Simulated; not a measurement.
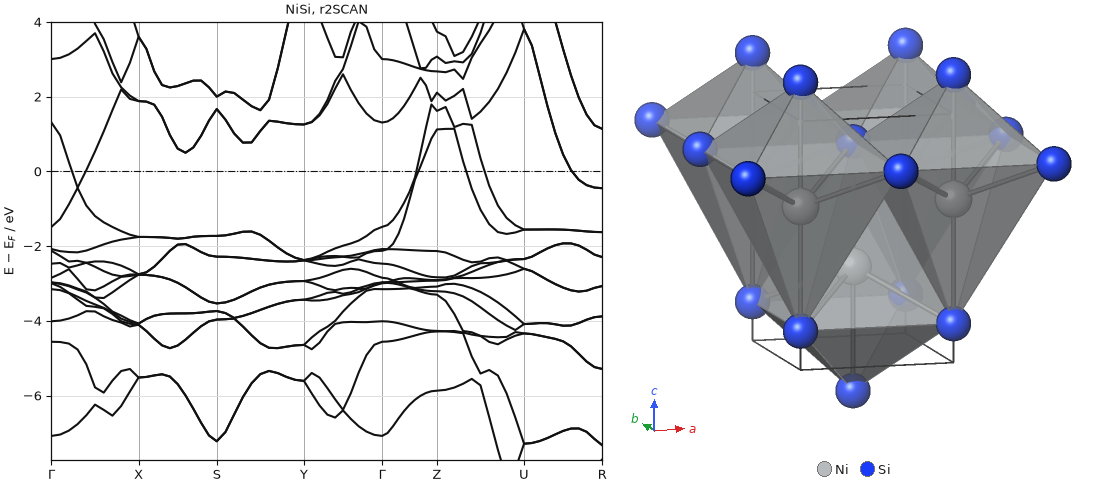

Band structure, beside the structure. Energies are counted from the Fermi level. The path runs straight from each named point to the next.

Calculation on NiSi, space group Pmmn, 4 atoms in the cell; a = 2.94 Å, b = 3.28 Å, c = 4.68 Å, α = 90.00°, β = 90.00°, γ = 90.00°.

r2SCAN, all-electron LAPW, collinear spin, ferromagnetic start that ends with little or no moment, no spin-orbit coupling, 9×8×6 k mesh, Fermi-Dirac smearing of 0.05 eV.

### Does this material conduct, going by its bands?

A metal: 4 bands cross the Fermi level along this path.

### On which lines of the path do bands cross the Fermi level?

Bands cross the Fermi level on Γ–X, Γ–Z, Z–U and U–R, and not on X–S, S–Y and Y–Γ.

The cell is a database's computed one. Bands are joined in order of energy, so crossings between the computed points show as kinks or gaps. In reduced coordinates of the cell that was run, X is (0.5, 0, 0), S is (0.5, 0.5, 0), Y is (0, 0.5, 0), Z is (0, 0, 0.5), U is (0.5, 0, 0.5) and R is (0.5, 0.5, 0.5).

Timing: the r2SCAN band structure behind this (4 atoms in its input) took 56 s of wall time on 4 threads of Intel Xeon Platinum 8259CL (Skylake/Cascade Lake), with a peak memory of 1.1 GiB. The host was shared, so the time is rough. The program was a development build.
